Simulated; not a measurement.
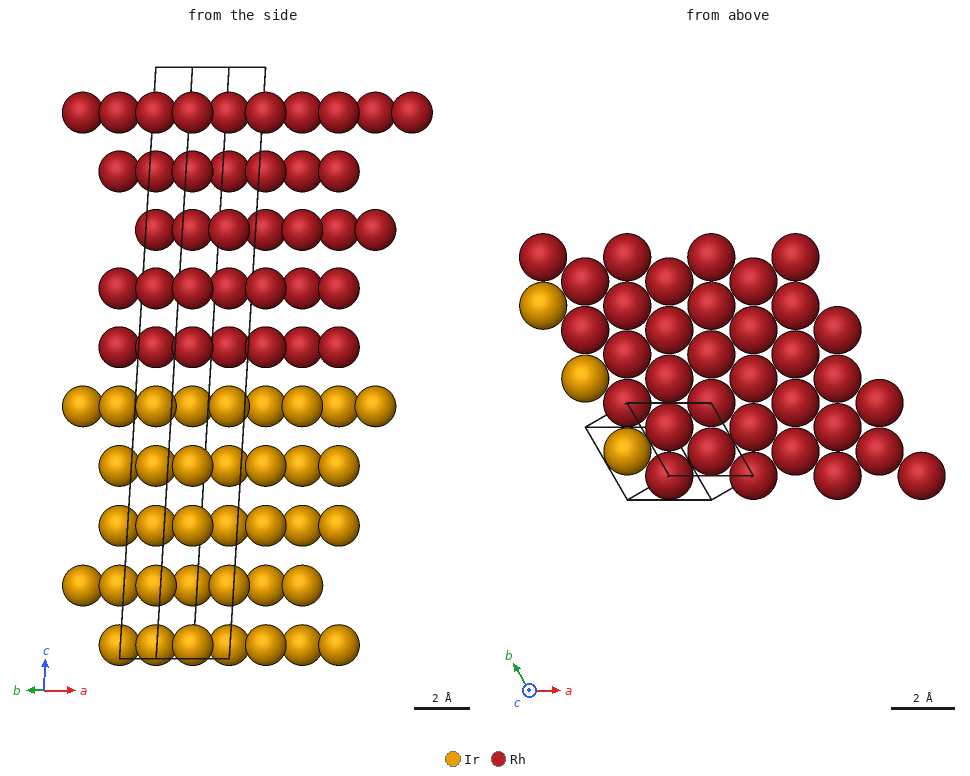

A spheres-only picture of a periodic stack of two materials, seen from the side and from above; the box is the simulation cell in a reduced setting, and 3×3 cells are drawn in the plane (a layer on the cell's face shows at both ends).

Which materials form the stack, and in what orientation?

Answer. Ir (1 1 1) (Fm-3m, 5 atoms) and Rh (1 1 1) (Fm-3m, 5 atoms).

Give the in-plane cell and the period of the stack.

Answer. The in-plane vectors are 2.71 and 2.71 Å long, those of Ir, to which Rh is strained; the stack repeats after 21.9 Å.

The atoms and the stacking vector were relaxed with DFT PBEsol, scalar-relativistic, plane waves, PAW, the in-plane cell held. The two parents, named as they started, are listed structures, not always the stable forms, and thin layers can change their stacking on relaxation.

Run time: a run of the PBEsol cell relaxation behind this (10 atoms in its input) took 3.4 min of wall time on 2 threads of Intel Xeon Platinum 8375C (Ice Lake), with a peak memory of 1.5 GiB. The host was shared with other jobs. The program was a development build.
